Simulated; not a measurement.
**Geometry relaxation of TiSi₂ (part 2 of 2)**

Continued. System: TiSi₂ (P-1, 6 atoms in the cell). Method: DFT PBEsol, scalar-relativistic, plane waves, PAW, no spin polarisation; cutoff 420 eV, 10×10×10 k-mesh, Gaussian smearing of 0.1 eV. The structure derives from an entry of the Crystallography Open Database. It belongs to a series of runs on one base structure; here: biaxial strain in the a-b plane, c and atoms relaxed: -1.0 %.

Geometry of the input (Å; fractional positions):
```
0.0000  4.0502  4.2056
2.3571  0.0000  4.2056
2.4032  4.0770  -0.0258
Ti 0.7500  0.7500  0.7500
Ti 0.5000  0.5000  0.5000
Si 0.0862  0.4138  0.0862
Si 0.4138  0.0862  0.4138
Si 0.1638  0.8362  0.1638
Si 0.8362  0.1638  0.8362
```

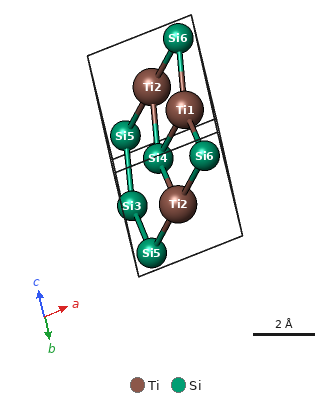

Fig. 1: The geometry at step 2 of the log (ball-and-stick view of the reduced cell, seen at an oblique angle; atoms are numbered from 1 in the order of the input).

## Log, continued
```
SCF iter   1: F=—  HF=-7437.777714 eV  |F-HF|=—  |Δ(HF+E_count)|=         —  Δρ=1.03e-4  dr2=1.12e-5  ethr=2.67e-8  ⟨swp⟩=2.6  Hψ=64752  notcnv=0
preconditioner: auto → Kerker (q_TF=auto, 2.423 Å⁻¹)  [metal: Δε(μ)=0.009 eV  Ē_g=6.527 eV  σ=0.100 eV  W_gap=0.05  n_scr=16 (ndim 8)  ℏωp=20.1 eV  f_vac=0.000  D(μ)=2.15/eV (n_scr^D=16)]
SCF iter   2: F=—  HF=-7437.777715 eV  |F-HF|=—  |Δ(HF+E_count)|=   1.40e-6  Δρ=6.25e-5  dr2=4.23e-6  ethr=2.67e-8  ⟨swp⟩=1.0  Hψ=13104  notcnv=0
SCF iter   3: F=—  HF=-7437.777710 eV  |F-HF|=—  |Δ(HF+E_count)|=   4.98e-6  Δρ=6.72e-6  dr2=6.68e-8  ethr=1.06e-8  ⟨swp⟩=2.0  Hψ=18051  notcnv=0
iter 4 did not close the SCF: its close was put off for the readings that it lacked (scf_convergence_deferred on its scf_iter line)
SCF iter   4: F=-7437.777710 eV  HF=-7437.777710 eV  |F-HF|=2.75e-9  |Δ(HF+E_count)|=   2.28e-8  Δρ=2.46e-6  dr2=5.22e-9  ethr=1.67e-10  ⟨swp⟩=2.1  Hψ=19011  notcnv=0
iter 5 did not close the SCF: its close was put off for the readings that it lacked (scf_convergence_deferred on its scf_iter line)
SCF iter   5: F=-7437.777710 eV  HF=-7437.777710 eV  |F-HF|=2.53e-10  |Δ(HF+E_count)|=  9.43e-10  Δρ=6.82e-7  dr2=3.38e-10  ethr=1.31e-11  ⟨swp⟩=2.1  Hψ=19118  notcnv=0
SCF iter   6: F=-7437.777710 eV  HF=-7437.777710 eV  |F-HF|=6.37e-12  |Δ(HF+E_count)|=  7.64e-11  Δρ=1.25e-7  dr2=9.90e-12  ethr=1.00e-12  ⟨swp⟩=3.8  Hψ=59849  notcnv=0
SCF 4 converged in 6 iterations: F = -7437.777710 eV  dr2 = 9.90e-12
relax step   4: F+E_penalty+E_count = -7437.77771003 eV  Δ(F+E_penalty+E_count) = -3.680e-5 eV  max|allowed force component| = 2.353e-3 eV/Å  Δτ_max = 0.0023 Å  P = +2.404 GPa  Ω = 81.519 Å³  energy of the carried Pulay correction = +1.459e-5 eV  fix = [a, b, gamma]  reactions: a +3.220, b +4.010 GPa; gamma +2.856 GPa/rad  (6 SCF iters, dr2 threshold 8.13e-9 eV, accepted)
Crystal: 6 atoms, lattice volume = 81.514 Å³
iter 1 solved again at ethr=1.04e-9 eV; its pass at ethr=3.10e-3 eV (dr2=4.16e-7 eV) is discarded
SCF iter   1: F=—  HF=-7437.777713 eV  |F-HF|=—  |Δ(HF+E_count)|=         —  Δρ=1.90e-5  dr2=4.42e-7  ethr=1.04e-9  ⟨swp⟩=2.0  Hψ=64805  notcnv=0
SCF iter   2: F=—  HF=-7437.777713 eV  |F-HF|=—  |Δ(HF+E_count)|=   2.09e-7  Δρ=1.11e-5  dr2=1.64e-7  ethr=1.04e-9  ⟨swp⟩=1.0  Hψ=13104  notcnv=0
SCF iter   3: F=—  HF=-7437.777713 eV  |F-HF|=—  |Δ(HF+E_count)|=   5.74e-8  Δρ=1.61e-6  dr2=3.70e-9  ethr=4.10e-10  ⟨swp⟩=2.0  Hψ=18583  notcnv=0
iter 4 did not close the SCF: its close was put off for the readings that it lacked (scf_convergence_deferred on its scf_iter line)
SCF iter   4: F=-7437.777713 eV  HF=-7437.777713 eV  |F-HF|=1.15e-10  |Δ(HF+E_count)|=   1.14e-9  Δρ=5.90e-7  dr2=2.59e-10  ethr=9.26e-12  ⟨swp⟩=2.2  Hψ=19340  notcnv=0
iter 5 did not close the SCF: its close was put off for the readings that it lacked (scf_convergence_deferred on its scf_iter line)
SCF iter   5: F=-7437.777713 eV  HF=-7437.777713 eV  |F-HF|=9.09e-12  |Δ(HF+E_count)|=  4.37e-11  Δρ=1.36e-7  dr2=1.19e-11  ethr=1.00e-12  ⟨swp⟩=2.3  Hψ=17647  notcnv=0
SCF iter   6: F=-7437.777713 eV  HF=-7437.777713 eV  |F-HF|=1.82e-12  |Δ(HF+E_count)|=  3.64e-12  Δρ=2.42e-8  dr2=2.70e-13  ethr=1.00e-12  ⟨swp⟩=4.0  Hψ=52639  notcnv=0
SCF 5 converged in 6 iterations: F = -7437.777713 eV  dr2 = 2.70e-13
relax step   5: F+E_penalty+E_count = -7437.77771262 eV  Δ(F+E_penalty+E_count) = -2.589e-6 eV  max|allowed force component| = 7.382e-5 eV/Å  Δτ_max = 0.0002 Å  P = +2.416 GPa  Ω = 81.514 Å³  energy of the carried Pulay correction = +1.568e-5 eV  fix = [a, b, gamma]  reactions: a +3.228, b +4.020 GPa; gamma +2.858 GPa/rad  (6 SCF iters, accepted)
Initial wavefunctions: pseudopotential atomic-orbital guess (no wavefunctions were taken with the density)
iter 1 solved again at ethr=6.61e-8 eV; its pass at ethr=3.10e-3 eV (dr2=2.64e-5 eV) is discarded
SCF iter   1: F=—  HF=-7437.777695 eV  |F-HF|=—  |Δ(HF+E_count)|=         —  Δρ=2.05e-5  dr2=7.25e-9  ethr=6.61e-8  ⟨swp⟩=3.0  Hψ=96209  notcnv=0
SCF iter   2: F=—  HF=-7437.777696 eV  |F-HF|=—  |Δ(HF+E_count)|=   2.03e-7  Δρ=1.04e-5  dr2=1.87e-9  ethr=1.81e-11  ⟨swp⟩=2.2  Hψ=23386  notcnv=0
iter 3 did not close the SCF: its close was put off for the readings that it lacked (scf_convergence_deferred on its scf_iter line)
SCF iter   3: F=-7437.777696 eV  HF=-7437.777696 eV  |F-HF|=2.73e-12  |Δ(HF+E_count)|=   1.19e-8  Δρ=1.18e-7  dr2=3.07e-12  ethr=4.67e-12  ⟨swp⟩=1.0  Hψ=13104  notcnv=0
iter 4 did not close the SCF: its close was put off for the readings that it lacked (scf_convergence_deferred on its scf_iter line)
SCF iter   4: F=-7437.777696 eV  HF=-7437.777696 eV  |F-HF|=0.00e0  |Δ(HF+E_count)|=  1.82e-12  Δρ=3.87e-8  dr2=7.50e-13  ethr=1.00e-12  ⟨swp⟩=1.0  Hψ=13104  notcnv=0
iter 5 did not close the SCF: its close was put off for the readings that it lacked (scf_convergence_deferred on its scf_iter line)
SCF iter   5: F=-7437.777696 eV  HF=-7437.777696 eV  |F-HF|=1.82e-12  |Δ(HF+E_count)|=    0.00e0  Δρ=1.01e-8  dr2=5.92e-14  ethr=1.00e-12  ⟨swp⟩=1.0  Hψ=13104  notcnv=0
iter 6 did not close the SCF: its close was put off for the readings that it lacked (scf_convergence_deferred on its scf_iter line)
SCF iter   6: F=-7437.777696 eV  HF=-7437.777696 eV  |F-HF|=0.00e0  |Δ(HF+E_count)|=  9.09e-13  Δρ=3.12e-9  dr2=7.95e-15  ethr=1.00e-12  ⟨swp⟩=1.0  Hψ=13104  notcnv=0
SCF iter   7: F=-7437.777696 eV  HF=-7437.777696 eV  |F-HF|=9.09e-13  |Δ(HF+E_count)|=    0.00e0  Δρ=4.98e-10  dr2=1.12e-16  ethr=1.00e-12  ⟨swp⟩=2.0  Hψ=34591  notcnv=0
SCF 6 converged in 7 iterations: F = -7437.777696 eV  dr2 = 1.12e-16
relax step   6: F+E_penalty+E_count = -7437.77769550 eV  Δ(F+E_penalty+E_count) = +1.711e-5 eV  max|allowed force component| = 7.202e-5 eV/Å  Δτ_max = 0.0000 Å  P = +2.415 GPa  Ω = 81.514 Å³  fix = [a, b, gamma]  reactions: a +3.228, b +4.018 GPa; gamma +2.859 GPa/rad  stress off target by 1.36e-3 GPa on what of the cell is left free  SCF on the basis re-selected at this cell (its energy is not comparable with the rows above)  (7 SCF iters)
basis re-selected at this cell: Δ(F+E_penalty+E_count) = +1.711e-5 eV, ΔP = -0.000 GPa vs the last step (what re-selecting the basis moved, of the pressure what is left beyond the Pulay correction that the steps carried, after the strain that the cell walked since its last selection, with what the two solves' SCF thresholds leave and, on support functions, any second-order correction that the steps lacked; it is no measure of the basis error at this ecutwfc). This SCF's stress stands 1.36e-3 GPa from its target on what of the cell is left free (relax.cell.stress_tol is 1.50e-2 GPa) and its largest allowed force component is 7.20e-5 eV/Å (relax.f_tol is 8.00e-3 eV/Å): within both
SCF converged after 7 iterations
Free energy (F): -7437.777696 eV
Harris-Foulkes:  -7437.777696 eV  (|F-HF|=9.09e-13)
Internal energy: -7437.766937 eV  (E = F + TS)
E sigma→0 (E₀):  -7437.772316 eV
Entropy (-TS):   -0.010759 eV (-1.793 meV/atom)
Fermi energy:    12.967389 eV
--- Per-component energies (eV) ---
  E_band       = -197.279023
  E_kinetic    = 723.847535
  E_local      = -1997.850858  (includes V_loc(G=0)·N_el)
  E_nonlocal   = 120.458746
  E_hartree    = 875.892237
  E_xc         = -422.305900
  E_vxc        = -443.735443  (∫ρ·V_xc dr)
  E_paw        = -4041.041890  (= ΣΔE_a)
  E_vpaw       = -351.783712  (= ΣTr[D̂ρ^β])
  E_aug_tail   = 0.000236  (compensation charges beyond the density's cutoff)
  E_ewald      = -2697.172054
  E_core_change = 0.405011  (= ΣΔE_core)
  E_smearing   = -0.010759  (= −TS)
  E_closure    = -0.000000  (closes the sum)
  Σ components = -7437.777696   (vs F -7437.777696, Δ=0.00e0)
--- Forces (eV/Å), atoms counted from 1 ---
  atom   1  Ti    -0.00000554     0.00001183     0.00002985
  atom   2  Ti     0.00000554    -0.00001183    -0.00002985
  atom   3  Si     0.00001574    -0.00000222     0.00006659
  atom   4  Si     0.00007202     0.00001362    -0.00000624
  atom   5  Si    -0.00001574     0.00000222    -0.00006659
  atom   6  Si    -0.00007202    -0.00001362     0.00000624
  max |Σ_I F_I| component: 1.69e-21 eV/Å
--- Stress (GPa, compression-positive) ---
        1.508328      -1.247495       1.402384
       -1.247495       2.664568       0.540570
        1.402384       0.540570       3.072690
  P = ⅓ Tr σ = 2.4152 GPa (24.152 kbar)
--- Band table (eV; the first three rows and the last of 504) ---
  k-point 0: bands = ["-42.9195", "-42.8853", "-19.4419", "-19.4150", "-19.3396", "-19.3265", "-19.2936", "-19.2836", "0.2085", "6.1895", "7.3016", "7.4664", "7.8640", "9.0898", "9.2309", "10.3968", "10.6475", "10.9512", "11.1795", "11.5813", "12.0258", "15.1070", "16.1643", "16.4269", "16.5781", "16.5785"]
  k-point 1: bands = ["-42.9189", "-42.8859", "-19.4414", "-19.4148", "-19.3424", "-19.3265", "-19.2937", "-19.2832", "0.3146", "6.0579", "6.7177", "7.4084", "8.1924", "9.1245", "9.4180", "10.3593", "10.5920", "10.9008", "11.5337", "11.6107", "12.0118", "14.9979", "16.1524", "16.2361", "16.4590", "16.6367"]
  k-point 2: bands = ["-42.9173", "-42.8874", "-19.4407", "-19.4134", "-19.3504", "-19.3258", "-19.2945", "-19.2819", "0.6267", "5.6859", "5.9004", "7.3523", "8.2146", "9.0274", "9.9774", "10.0138", "11.0356", "11.1243", "11.7442", "11.7919", "12.2540", "14.6873", "15.8747", "15.9429", "16.1046", "16.2640"]
  k-point 503: bands = ["-42.9100", "-42.8945", "-19.4436", "-19.4005", "-19.3787", "-19.3141", "-19.3015", "-19.2808", "2.2332", "3.3946", "5.1426", "7.0931", "7.8836", "8.3695", "10.3871", "10.5420", "11.0300", "11.8389", "12.8972", "13.1145", "14.0280", "14.3949", "14.7131", "15.2955", "15.7174", "15.7339"]
--- Relaxed structure (5 steps of the walk, 5 accepted, 1 SCFs on fresh bases) ---
  F+E_penalty+E_count = -7437.77769550 eV   max|allowed force component| = 7.202e-5 eV/Å   (the final SCF, on the basis selected at the relaxed cell)
  cell:  # Å, volume = 81.5136 Å³
    - [-0.004615903994980701, 4.047465434047834, 4.208148424912729]
    - [2.351313048965983, -0.0033486096544470523, 4.208786238675514]
    - [2.3960894075163046, 4.0742076944226255, -0.028424636841811686]
  atoms:
    - { symbol: Ti, position: [0.7497076434905484, 0.7511668162597444, 0.7476396240966645] }
    - { symbol: Ti, position: [0.500292356509452, 0.4988331837402553, 0.5023603759033358] }
    - { symbol: Si, position: [0.08513943650447803, 0.41502865493511315, 0.08419801710828975] }
    - { symbol: Si, position: [0.41336840800390456, 0.0864571368248658, 0.4119371457932094] }
    - { symbol: Si, position: [0.16486056349552236, 0.8349713450648869, 0.16580198289171016] }
    - { symbol: Si, position: [0.836631591996096, 0.1635428631751339, 0.8380628542067912] }
```

## Trajectory as extended XYZ (Å, eV, eV/Å), 6 frames, from step=1 to step=6
```
6
Lattice="0.0000 4.0502 4.2056 2.3571 0.0000 4.2056 2.4032 4.0770 -0.0258" Properties=species:S:1:pos:R:3:forces:R:3 step=1 energy=-7437.77514 pressure_GPa=2.32
Ti    3.5702    6.0953    6.2890   -0.0451  -0.0808   0.0658
Ti    2.3801    4.0636    4.1926    0.0451   0.0808  -0.0658
Si    1.1825    0.7003    2.1006   -0.0213  -0.0507   0.0417
Si    1.1976    3.3633    2.0921   -0.0188  -0.0242   0.0074
Si    2.3646    1.3315    4.2013    0.0213   0.0507  -0.0417
Si    2.3956    6.7956    4.1840    0.0188   0.0242  -0.0074
6
Lattice="-0.0046 4.0475 4.2082 2.3504 -0.0039 4.2093 2.3929 4.0734 -0.0277" Properties=species:S:1:pos:R:3:forces:R:3 step=2 energy=-7437.77737 pressure_GPa=2.57
Ti    3.5505    6.0782    6.2967    0.0107   0.0069  -0.0060
Ti    2.3729    4.0680    4.1905   -0.0107  -0.0069   0.0060
Si    1.1774    0.6915    2.1019   -0.0038  -0.0262   0.0096
Si    1.1880    3.3557    2.0914   -0.0105  -0.0226   0.0086
Si    2.3577    1.3338    4.2048    0.0038   0.0262  -0.0096
Si    2.3850    6.7944    4.1865    0.0105   0.0226  -0.0086
6
Lattice="-0.0046 4.0475 4.2081 2.3514 -0.0033 4.2088 2.3957 4.0739 -0.0281" Properties=species:S:1:pos:R:3:forces:R:3 step=3 energy=-7437.77767 pressure_GPa=2.44
Ti    3.5538    6.0777    6.2956    0.0024   0.0075  -0.0032
Ti    2.3742    4.0698    4.1904   -0.0024  -0.0075   0.0032
Si    1.1774    0.6883    2.1025    0.0003  -0.0114   0.0003
Si    1.1887    3.3527    2.0916   -0.0041  -0.0082   0.0029
Si    2.3596    1.3379    4.2034   -0.0003   0.0114  -0.0003
Si    2.3880    6.7982    4.1856    0.0041   0.0082  -0.0029
6
Lattice="-0.0046 4.0475 4.2081 2.3512 -0.0034 4.2089 2.3962 4.0745 -0.0286" Properties=species:S:1:pos:R:3:forces:R:3 step=4 energy=-7437.77771 pressure_GPa=2.40
Ti    3.5541    6.0779    6.2950    0.0002   0.0009  -0.0001
Ti    2.3744    4.0702    4.1905   -0.0002  -0.0009   0.0001
Si    1.1771    0.6860    2.1028   -0.0003   0.0010  -0.0013
Si    1.1884    3.3512    2.0918    0.0003  -0.0007  -0.0024
Si    2.3597    1.3402    4.2032    0.0003  -0.0010   0.0013
Si    2.3889    6.8003    4.1848   -0.0003   0.0007   0.0024
6
Lattice="-0.0046 4.0475 4.2081 2.3513 -0.0033 4.2088 2.3961 4.0742 -0.0284" Properties=species:S:1:pos:R:3:forces:R:3 step=5 energy=-7437.77771 pressure_GPa=2.42
Ti    3.5542    6.0779    6.2951    0.0000   0.0000   0.0000
Ti    2.3743    4.0700    4.1905    0.0000   0.0000   0.0000
Si    1.1772    0.6862    2.1027    0.0000   0.0000   0.0001
Si    1.1884    3.3511    2.0917    0.0001   0.0000   0.0000
Si    2.3598    1.3400    4.2033    0.0000   0.0000  -0.0001
Si    2.3888    6.8001    4.1852   -0.0001   0.0000   0.0000
6
Lattice="-0.0046 4.0475 4.2081 2.3513 -0.0033 4.2088 2.3961 4.0742 -0.0284" Properties=species:S:1:pos:R:3:forces:R:3 step=6 energy=-7437.77770 pressure_GPa=2.42
Ti    3.5542    6.0779    6.2951    0.0000   0.0000   0.0000
Ti    2.3743    4.0700    4.1905    0.0000   0.0000   0.0000
Si    1.1772    0.6862    2.1027    0.0000   0.0000   0.0001
Si    1.1884    3.3511    2.0917    0.0001   0.0000   0.0000
Si    2.3598    1.3400    4.2033    0.0000   0.0000  -0.0001
Si    2.3888    6.8001    4.1852   -0.0001   0.0000   0.0000
```

## Summary

- outcome: converged
- space group (tolerance 0.01 Å): P-1 (2)
- electrons treated: 40
- free energy: −7437.7777 eV
- Fermi energy: 12.967 eV
- gap on the k-point mesh: none (metallic)
- pressure: 2.42 GPa
- final volume: 81.51 Å³
- largest force (length of the vector) at the end: under 0.001 eV/Å
- final cell: a = 5.839 Å, b = 4.821 Å, c = 4.727 Å, α = 76.03°, β = 53.64°, γ = 51.07°
- hardware: 1 thread of Intel Xeon @ 2.50GHz (Skylake/Cascade Lake), 32 GiB of memory available, shared host
- wall time: 6.7 min
- peak memory: 1.1 GiB
